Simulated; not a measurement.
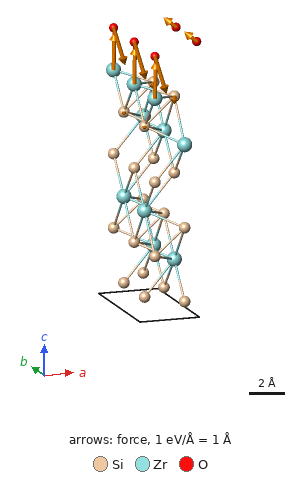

Starting geometry of a slab of composition Zr2Si4O (cut from the Cmcm phase) with the computed forces as orange arrows. The picture is a ball-and-stick view of the 1 × 2 repeat of the cell, outlined in the plane, without the vacuum, seen slightly off an axis.

Case: O2 put at a top Zr site. The slab is the (0 1 0) face of ZrSi2 with O2 on it. 6 atoms are held fixed.

Theory: DFT PBEsol, scalar-relativistic, plane waves, PAW.

Input
```yaml
crystal:
  lattice:
    - [3.6567655757, 0.0, 0.0]
    - [0.0, 3.6742585522, 0.0]
    - [0.0, 0.0, 32.1030958568]
  atoms:
    - { symbol: Si, position: [0.25, 0.5, 0.2647719721] }
    - { symbol: Si, position: [0.75, 0.0, 0.2649823085] }
    - { symbol: Zr, position: [0.75, 0.5, 0.3307950946] }
    - { symbol: Si, position: [0.25, 0.0, 0.3538255363] }
    - { symbol: Si, position: [0.75, 0.0, 0.4027898873] }
    - { symbol: Zr, position: [0.25, 0.5, 0.425820329] }
    - { symbol: Si, position: [0.25, 0.0, 0.4922551055] }
    - { symbol: Si, position: [0.75, 0.5, 0.4921843467] }
    - { symbol: Zr, position: [0.75, 0.0, 0.5575907137] }
    - { symbol: Si, position: [0.25, 0.5, 0.5833122364] }
    - { symbol: Si, position: [0.75, 0.5, 0.634971094] }
    - { symbol: Zr, position: [0.25, 0.0, 0.6485812786] }
    - { symbol: O, position: [0.25, 0.0, 0.7270783809] }
    - { symbol: O, position: [-0.0350998909, 0.0339966414, 0.7473256493] }
basis:
  ecutwfc: 420
kpoints:
  mp_grid: { grid: [8, 8, 1] }
hamiltonian:
  xc: pbesol
scf:
  occupations: { method: gaussian, width: 0.1 }
output:
  forces: true
  eigenvalues: true
relax:
  adjacent_minimum: "off"
  f_tol: 0.03
  max_steps: 70
  constraints: [{ sites: [0, 1, 2, 3, 4, 5] }]
efield:
  axis: 3
  dipole_correction: true
  ramp_width: 0.04
```

Launched with:
```bash
dft run input.yaml --threads 4 --pin off --max-ram 10240MiB --backend cpu --events-out ev --progress --plain --runs-dir out
```

What follows when this structure is relaxed?

It isn't relaxed: the largest force vector, on O13, is 2.39 eV/Å. The final displacements have little in common with the starting forces (cosine between the two patterns 0.18). The atom that moves furthest is O14 (1.03 Å within the plane). By element the largest moves are O 1.03 Å, Si 0.14 Å, Zr 0.11 Å. The lattice vectors keep their values. Among the contacts that change: Zr12–O13 2.520 → 1.922 Å, Zr12–O14 3.339 → 3.178 Å, Si10–Zr12 2.787 → 2.914 Å, Zr9–Si11 3.090 → 2.979 Å. Bond angles that change, for instance: Zr12–O13–O14 121.8° → 179.5°. The energy falls by 1.462 eV per cell of the calculation in 11 accepted moves (12 points after the start). The largest force component left free by the constraints goes from 2.3 to 0.02 eV/Å. 1 step only repeated the SCF at the same geometry. The forces were under the threshold at step 7 (counted from 0), but the run went on from there. Cost: 5.4 min on 4 threads of Intel(R) Xeon(R) Platinum 8259CL CPU @ 2.50GHz (Skylake/Cascade Lake), on a shared host, peak memory 1.3 GiB.

Limits of the set-up: the periodic images lie only 3.7 Å apart, so the values are limited by the cell's size.
